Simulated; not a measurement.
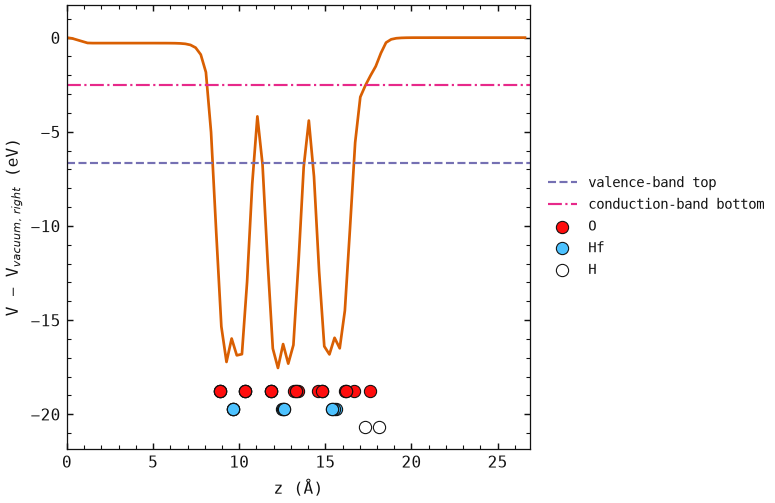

Plane-averaged electrostatic potential energy of an electron across the slab; circles at the bottom mark the heights of the atoms (positions after relaxation).

Calculation on a (111) slab cut from HfO₂ (Fm-3m), of composition Hf₁₂H₂O₂₅ (not the bulk's), ended by O planes, 39 atoms in the cell.

Computed with an electronic-structure code: DFT PBE+D3(BJ), scalar-relativistic, plane waves, PAW, no spin polarisation, 3×3×1 k mesh, 420 eV cutoff, Gaussian smearing of 0.05 eV.

### What are the ionisation potential and the electron affinity of the slab?

From the vacuum level at the right face the ionisation potential is 6.67 eV and the electron affinity 2.51 eV; at the left face they are 6.38 and 2.22 eV. The slab's gap, their difference before rounding, is 4.17 eV.

### Do the two faces differ, and what does that say about the slab's dipole?

The vacuum levels differ by 0.29 eV, so the slab carries a dipole along its normal.

### How thick are slab and vacuum?

The outermost atoms are 9.2 Å apart, which leaves 17.7 Å of vacuum in a cell 26.9 Å high.

Spin-orbit coupling is left out, which matters for Hf.

Run time: the PBE+D3(BJ) relaxation behind this (39 atoms in its input) needed 13 min of wall time on 8 threads of Intel Xeon Platinum 8488C (Sapphire Rapids), with a peak memory of 6.7 GiB. The host was shared with other jobs. The program was a development build.
